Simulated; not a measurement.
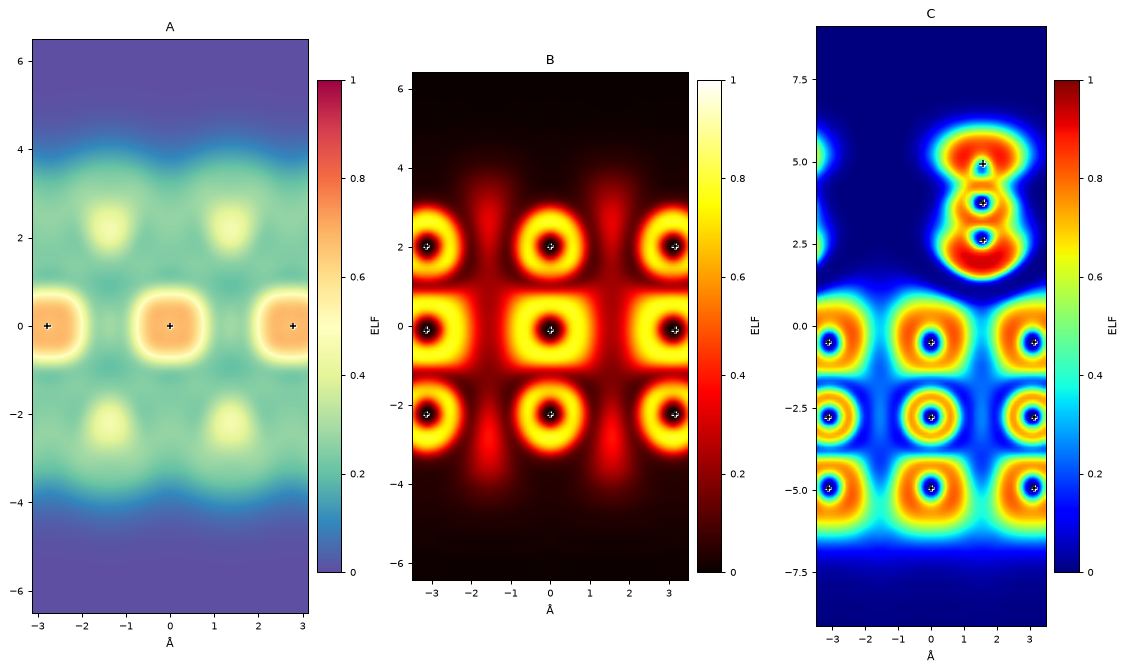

The electron localisation function of 3 systems, each on a plane through atoms (crosses mark nuclei in the plane).

Level of theory: DFT PBE+D3(BJ), scalar-relativistic, plane waves, PAW.

System 1: TaC (slab), the (100) plane of the calculation cell, a cut from vacuum to vacuum. Relaxed with some atoms or directions held in place (force components of up to 1.9 eV/Å remain).

```cif
data_structure
_symmetry_space_group_name_H-M 'P 1'
_symmetry_Int_Tables_number 1
_cell_length_a 6.2855
_cell_length_b 6.2855
_cell_length_c 20.4445
_cell_angle_alpha 90.000
_cell_angle_beta 90.000
_cell_angle_gamma 90.000
_cell_volume 807.72
loop_
_atom_site_label
_atom_site_type_symbol
_atom_site_fract_x
_atom_site_fract_y
_atom_site_fract_z
_atom_site_occupancy
Ta1 Ta 0.25000 0.25000 0.39130 1
Ta2 Ta 0.25000 0.75000 0.39130 1
Ta3 Ta 0.75000 0.25000 0.39130 1
Ta4 Ta 0.75000 0.75000 0.39130 1
C1 C 0.50000 0.50000 0.39130 1
C2 C 0.50000 0.00000 0.39130 1
C3 C 0.00000 0.50000 0.39130 1
C4 C 0.00000 0.00000 0.39130 1
Ta5 Ta 0.50000 0.50000 0.49717 1
Ta6 Ta 0.50000 0.00000 0.49717 1
Ta7 Ta 0.00000 0.50000 0.49717 1
Ta8 Ta 0.00000 0.00000 0.49717 1
C5 C 0.75000 0.75000 0.49559 1
C6 C 0.75000 0.25000 0.49559 1
C7 C 0.25000 0.75000 0.49559 1
C8 C 0.25000 0.25000 0.49559 1
Ta9 Ta 0.75000 0.75000 0.59912 1
Ta10 Ta 0.75000 0.25000 0.59912 1
Ta11 Ta 0.25000 0.75000 0.59912 1
Ta12 Ta 0.25000 0.25000 0.59912 1
C9 C 0.00000 0.00000 0.60920 1
C10 C 0.00000 0.50000 0.60920 1
C11 C 0.50000 0.00000 0.60920 1
C12 C 0.50000 0.50000 0.60920 1
```

System 2: Pt (slab), the (100) plane of the calculation cell, a cut from vacuum to vacuum. 

```
Pt
1.0
     5.55573    0.00000    0.00000
    -2.77787    4.81140    0.00000
     0.00000    0.00000   20.53624
Pt
12
Direct
  0.33333 0.16667 0.38956
  0.33333 0.66667 0.38956
  0.83333 0.16667 0.38956
  0.83333 0.66667 0.38956
  0.66667 0.33333 0.50158
  0.66667 0.83333 0.50158
  0.16667 0.33333 0.50158
  0.16667 0.83333 0.50158
  0.00000 0.50000 0.61357
  0.00000 0.00000 0.61357
  0.50000 0.50000 0.61357
  0.50000 0.00000 0.61357
```

System 3: Ta12C12N2O (slab), the (100) plane of the calculation cell, a cut from vacuum to vacuum. Relaxed with some atoms or directions held in place (force components of up to 1.9 eV/Å remain).

```
CELL_PARAMETERS angstrom
6.28552 0.00000 0.00000
0.00000 6.28552 0.00000
0.00000 0.00000 24.88244
ATOMIC_POSITIONS crystal
Ta 0.25000 0.25000 0.32151
Ta 0.25000 0.75000 0.32151
Ta 0.75000 0.25000 0.32151
Ta 0.75000 0.75000 0.32151
C 0.50000 0.50000 0.32151
C 0.50000 0.00000 0.32151
C 0.00000 0.50000 0.32151
C 0.00000 0.00000 0.32151
Ta 0.50000 0.50027 0.40852
Ta 0.50000 0.99973 0.40852
Ta 0.00000 0.50027 0.40853
Ta 0.00000 0.99973 0.40853
C 0.74980 0.75000 0.40715
C 0.74990 0.25000 0.40729
C 0.25020 0.75000 0.40715
C 0.25010 0.25000 0.40729
Ta 0.74982 0.75000 0.49222
Ta 0.74979 0.25000 0.49234
Ta 0.25018 0.75000 0.49222
Ta 0.25021 0.25000 0.49234
C 0.00000 0.00033 0.50026
C 0.00000 0.49967 0.50026
C 0.50000 0.00010 0.50080
C 0.50000 0.49990 0.50080
N 0.00000 0.75000 0.62505
N 0.00000 0.75000 0.67080
O 0.00000 0.75000 0.71860
```

### Match each panel to its system.

Panel A is system 2, Pt: the plane holds Pt. Pt–Pt (2.78 Å): the ELF is about 0.30 at the midpoint; no shared electron pair shows on this line. Panel B is system 1, TaC: the plane holds Ta and C. Ta–C (2.13 Å): the ELF peaks at about 0.80 in the valence shell of C, 0.7 Å from its nucleus, and is about 0.30 at the midpoint. Panel C is system 3, Ta12C12N2O: the plane holds C, Ta, N and O. N–N (1.14 Å): the ELF peaks at about 0.80 between the atoms.

Cost: 3 timed runs behind this (PBE+D3(BJ) relaxation; inputs of 12 to 27 atoms) took 22 to 59 s of wall time each, on 4 threads of Intel Xeon 6975P-C (Granite Rapids) or Intel Xeon Platinum 8488C (Sapphire Rapids). Launch command of the longest: `dft run input.yaml --threads 4 --pin off --max-ram 10240MiB --backend cpu --events-out ev --progress --plain --runs-dir out`. The hosts were shared with other jobs. The program was a development build.
